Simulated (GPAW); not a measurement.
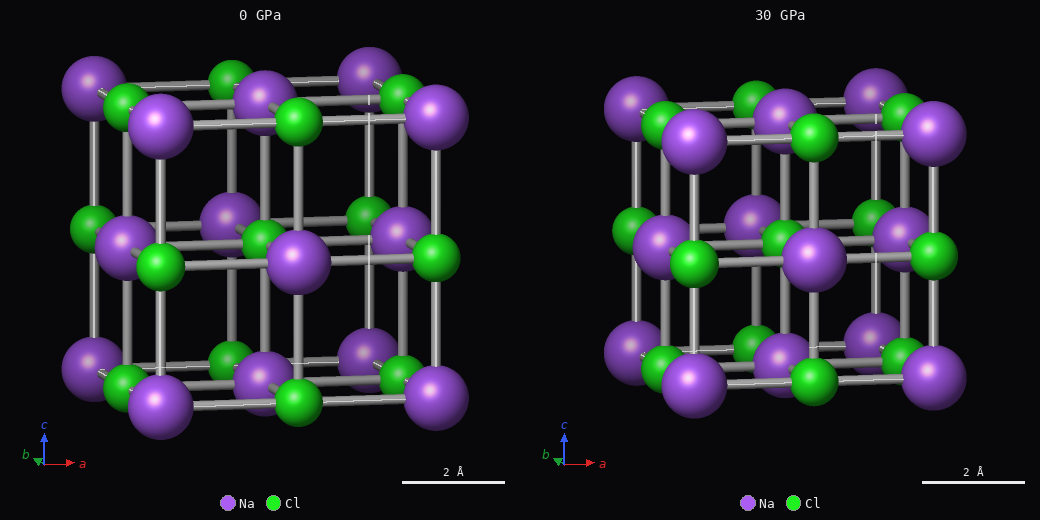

NaCl, rock salt (NaCl type), space group Fm-3m (No. 225), relaxed (cell and atoms) under a series of hydrostatic pressures; the conventional cell is drawn at the lowest and the highest, to one scale (sticks follow a distance rule). The start was a structure listed in the Materials Project.

Alike in all runs: GPAW 26.7.0; functional PBEsol; potentials PAW data sets generated in the run's folder for this functional; cutoff 800 eV; k mesh 8 × 8 × 8 on the run's cell of 2 atoms; occupations fermi-dirac, width 0.05 eV; no spin polarisation; no spin-orbit coupling.

```tsv
pressure (GPa)	volume (Å³/atom)	a (Å)	gap (eV)
0.0	22.008	5.605	5.01
2.1	20.539	5.477	5.28
4.9	19.229	5.358	5.57
10.0	17.608	5.203	6.01
20.0	?	?	?
30.0	14.465	4.873	6.89
```

Q: Fit a third-order Birch-Murnaghan equation to the rows given and use it to fill in the volume that is left out.

A: The fit gives V0 = 22.00 Å³/atom, B0 = 26 GPa and B0′ = 4.7, which puts the volume at 20.0 GPa at 15.68 Å³/atom. The run gave volume 15.683 Å³/atom; a 5.006 Å; gap 6.68 eV.

Q: How does the gap move over the whole range?

A: It widens from 5.01 to 6.89 eV.

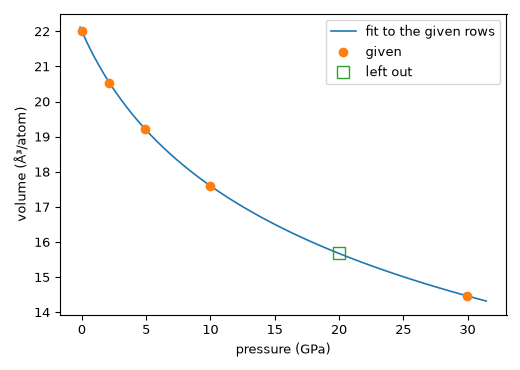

Volume against pressure, with the fit. The structure was kept in its own symmetry, so a change to another phase within this range wouldn't be seen. Gaps are the least found among the computed k-points, which can miss the band edges.

Caveat: the grids may change between steps.

Run times: 6 timed runs behind this (PBEsol cell relaxation; inputs of 2 atoms) took 52 to 81 s of wall time each (median 72 s), on one thread of Arm Neoverse V1. The hosts were shared, so the times are rough.
